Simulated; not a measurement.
## Single-point calculation, with input and output: CoSi$_{2}$

The run: single-point calculation of CoSi$_{2}$ (Fm-3m, 3 atoms in the cell). Method and program: DFT PBE, scalar-relativistic, plane waves, PAW, no spin polarisation.

The structure derives from a Materials Project entry.

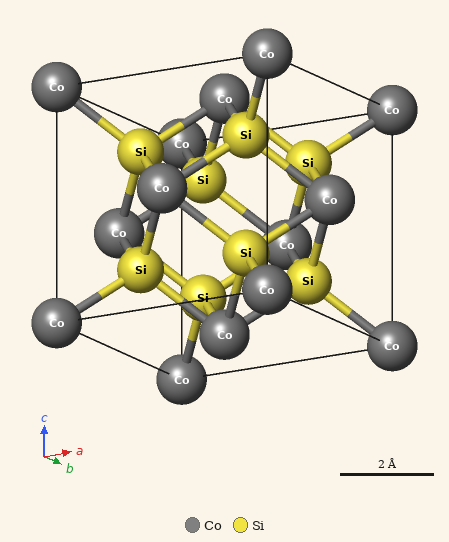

The input geometry (ball-and-stick view of the cell 4 times as large as that of the calculation, set on its symmetry axes, seen at an oblique angle). Near neighbours in the crystal (not all of them lie inside the picture): Co has 8 Si at 2.30 Å; Si has 4 Co at 2.30 Å.

Input
```yaml
crystal:
  lattice:
    - [0.0, 2.65641984, 2.65641984]
    - [2.65641984, 0.0, 2.65641984]
    - [2.65641984, 2.65641984, 0.0]
  atoms:
    - { symbol: Co, position: [0.0, 0.0, 0.0] }
    - { symbol: Si, position: [0.75, 0.75, 0.75] }
    - { symbol: Si, position: [0.25, 0.25, 0.25] }
basis:
  ecutwfc: 420
kpoints:
  mp_grid: { grid: [6, 6, 6] }
hamiltonian:
  xc: pbe
scf:
  occupations: { method: gaussian, width: 0.1 }
output:
  forces: true
  stress: true
  eigenvalues: true
```

Run on 4 threads of Arm Neoverse V2, 128 GiB of memory available, shared host.

Run as:
```bash
dft run input.yaml --threads 4 --pin off --max-ram 8192MiB --backend cpu --events-out ev --progress --plain --runs-dir out
```

What the program printed
```
Engine: dft, aarch64-unknown-linux-gnu
Pseudopotentials: kind: paw
Pseudopotential: Co, paw, valence charge 17, recommended cutoff 420 eV (normal), Co.paw
Pseudopotential: Si, paw, valence charge 4, recommended cutoff 420 eV (normal), Si.paw
Functional definition: PBE
  parameter kappa = 0.804
  parameter beta = 0.06672455060314922
  exchange = pbe_x(kappa = kappa, mu = beta*pi^2/3)
  correlation = pbe_c(beta = beta)
Crystal: 3 atoms, lattice volume = 37.490 Å³
Basis set: ecut = 420 eV, 725 PW (Γ), exchange–correlation on 54×54×54 points (8 copies of the dense FFT grid, shifted against one another)
Bands: 17, of which v1, the nominal top of the filled ones, is band 13 counted from 1 (12 counted from 0)
Symmetry: 48 space group operations
Space group: Fm-3m (ITA 225), of the structure as read, at distance tolerance 3.3e-5 Å
k-points: 16 of 216
Non-local potential: Co, projectors of the file, l = 0: 3, l = 1: 2, l = 2: 3, l = 3: 1
Non-local potential: Si, projectors of the file, l = 0: 2, l = 1: 2, l = 2: 2
PAW form: soft (Blöchl's): semilocal exchange-correlation on the pseudo side does not see the compensation charge
PAW one-centre angular grid: Co, 590 points (default); XC on 64 Gauss nodes
PAW one-centre angular grid: Si, 110 points (default); XC on 64 Gauss nodes
Initial density: superposition of atomic densities (neutral atoms: chi_scale 0, normalization atom), corrected by the library's trained network
Initial wavefunctions: pseudopotential atomic-orbital guess
Functional: x = pbe(κ = 0.804, μ = 0.2195149727645171), c = pbe(β = 0.06672455060314922)
SCF iter   1: F=—  HF=-6399.155921 eV  |F-HF|=—  |Δ(HF+E_count)|=         —  Δρ=6.39e-3  dr2=1.59e-2  ethr=1.77e-3  ⟨swp⟩=4.9  Hψ=1374  notcnv=0
preconditioner: auto → none  [insulator: Δε(μ)=0.347 eV  Ē_g=8.313 eV  σ=0.100 eV  W_gap=0.53  n_scr=14 (ndim 8)  ℏωp=25.0 eV  f_vac=0.002  D(μ)=1.61/eV (n_scr^D=14)  ε∞_Penn≈10.0]
SCF iter   2: F=—  HF=-6399.154938 eV  |F-HF|=—  |Δ(HF+E_count)|=   9.83e-4  Δρ=2.89e-3  dr2=3.25e-3  ethr=6.37e-5  ⟨swp⟩=1.1  Hψ=401  notcnv=0
SCF iter   3: F=—  HF=-6399.154860 eV  |F-HF|=—  |Δ(HF+E_count)|=   7.78e-5  Δρ=7.39e-4  dr2=1.27e-4  ethr=1.30e-5  ⟨swp⟩=2.4  Hψ=394  notcnv=0
SCF iter   4: F=—  HF=-6399.154864 eV  |F-HF|=—  |Δ(HF+E_count)|=   4.41e-6  Δρ=4.15e-4  dr2=3.30e-5  ethr=5.06e-7  ⟨swp⟩=2.1  Hψ=353  notcnv=0
SCF iter   5: F=—  HF=-6399.154830 eV  |F-HF|=—  |Δ(HF+E_count)|=   3.45e-5  Δρ=2.32e-4  dr2=1.14e-5  ethr=1.32e-7  ⟨swp⟩=1.1  Hψ=269  notcnv=0
SCF iter   6: F=—  HF=-6399.154829 eV  |F-HF|=—  |Δ(HF+E_count)|=   9.42e-7  Δρ=9.35e-5  dr2=1.96e-6  ethr=4.55e-8  ⟨swp⟩=1.1  Hψ=269  notcnv=0
SCF iter   7: F=-6399.154829 eV  HF=-6399.154829 eV  |F-HF|=1.28e-8  |Δ(HF+E_count)|=   1.32e-7  Δρ=8.19e-6  dr2=1.53e-8  ethr=4.00e-10  ⟨swp⟩=4.6  Hψ=1114  notcnv=0
SCF 1 converged in 7 iterations: F = -6399.154829 eV  dr2 = 1.53e-8
  greatest PAW one-centre occupation: 1.000 electrons in one spin orbital (limit 2), on the Co atom at site 0 (counted from 0), in its partial waves of l = 0
```

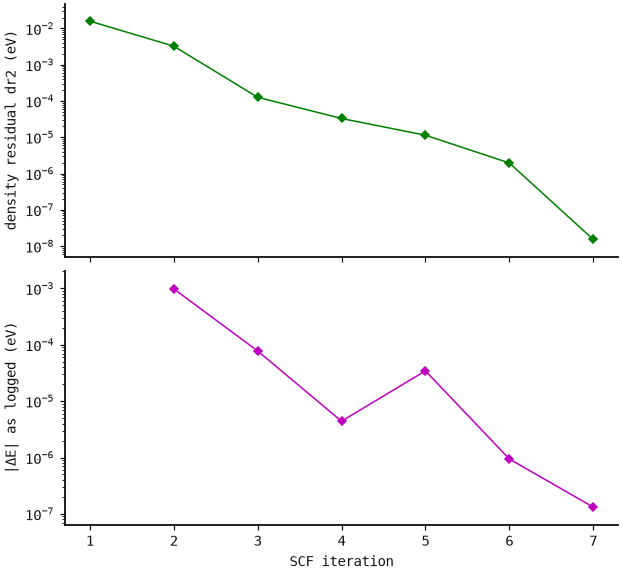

Convergence of the self-consistent field: density residual dr2 and size of the energy change against the SCF iteration. The residual falls at every step.

```
SCF converged after 7 iterations
Free energy (F): -6399.154829 eV
Harris-Foulkes:  -6399.154829 eV  (|F-HF|=1.28e-8)
Internal energy: -6399.146528 eV  (E = F + TS)
E sigma→0 (E₀):  -6399.150678 eV
Entropy (-TS):   -0.008301 eV (-2.767 meV/atom)
Fermi energy:    13.418840 eV
--- Per-component energies (eV) ---
  E_band       = -275.780617
  E_kinetic    = 549.589319
  E_local      = -4068.615224  (includes V_loc(G=0)·N_el)
  E_nonlocal   = 501.658478
  E_hartree    = 1772.210525
  E_xc         = -274.853620
  E_vxc        = -306.260252  (∫ρ·V_xc dr)
  E_paw        = -2541.814794  (= ΣΔE_a)
  E_vpaw       = -496.584185  (= ΣTr[D̂ρ^β])
  E_aug_tail   = 0.000090  (compensation charges beyond the density's cutoff)
  E_ewald      = -2337.321302
  E_smearing   = -0.008301  (= −TS)
  E_closure    = -0.000000  (closes the sum)
  Σ components = -6399.154829   (vs F -6399.154829, Δ=0.00e0)
--- Forces (eV/Å), atoms counted from 1 ---
  atom   1  Co    -0.00000000     0.00000000     0.00000000
  atom   2  Si     0.00000000     0.00000000    -0.00000000
  atom   3  Si     0.00000000    -0.00000000    -0.00000000
  max |Σ_I F_I| component: 3.70e-17 eV/Å
--- Stress (GPa, compression-positive) ---
        5.052374      -0.000000      -0.000000
        0.000000       5.052374      -0.000000
       -0.000000       0.000000       5.052374
  P = ⅓ Tr σ = 5.0524 GPa (50.524 kbar)
--- Band table (eV; the first three rows and the last of 16) ---
  k-point 0: bands = ["-81.4978", "-44.8176", "-44.8176", "-44.8176", "-0.0475", "9.0895", "9.0895", "9.0895", "11.3003", "11.3003", "14.2798", "16.7136", "16.7136", "16.7136", "16.8180", "16.8180", "16.8180"]
  k-point 1: bands = ["-81.4978", "-44.8183", "-44.8177", "-44.8177", "0.3810", "8.1466", "9.2337", "9.2337", "11.1951", "11.1951", "13.4764", "15.2527", "15.2608", "15.2608", "17.7190", "17.7190", "18.4182"]
  k-point 2: bands = ["-81.4978", "-44.8197", "-44.8180", "-44.8180", "1.6297", "6.0139", "9.4979", "9.4979", "11.2282", "11.2282", "11.6333", "13.7405", "13.7405", "16.0103", "16.9943", "16.9943", "17.8112"]
  k-point 15: bands = ["-81.4978", "-44.8199", "-44.8191", "-44.8186", "4.5633", "5.7415", "6.4647", "7.9927", "10.4734", "11.1501", "11.2713", "11.7631", "12.4231", "15.8510", "17.7141", "18.6487", "21.8332"]
```

Key numbers

```csv
quantity,value
outcome,converged
space group (tolerance 0.01 Å),Fm-3m (225)
electrons treated,25
free energy,−6399.1548 eV
Fermi energy,13.419 eV
gap on the k-point mesh,none (metallic)
pressure,5.05 GPa
largest force (length of the vector),under 0.001 eV/Å
wall time,1.6 s (CPU time 1 s)
peak memory,0.29 GiB
```

The run has no spin polarisation, so a magnetic state may lie lower. The cell is under a pressure of 5.1 GPa at this level, so it is not at its volume of zero pressure.
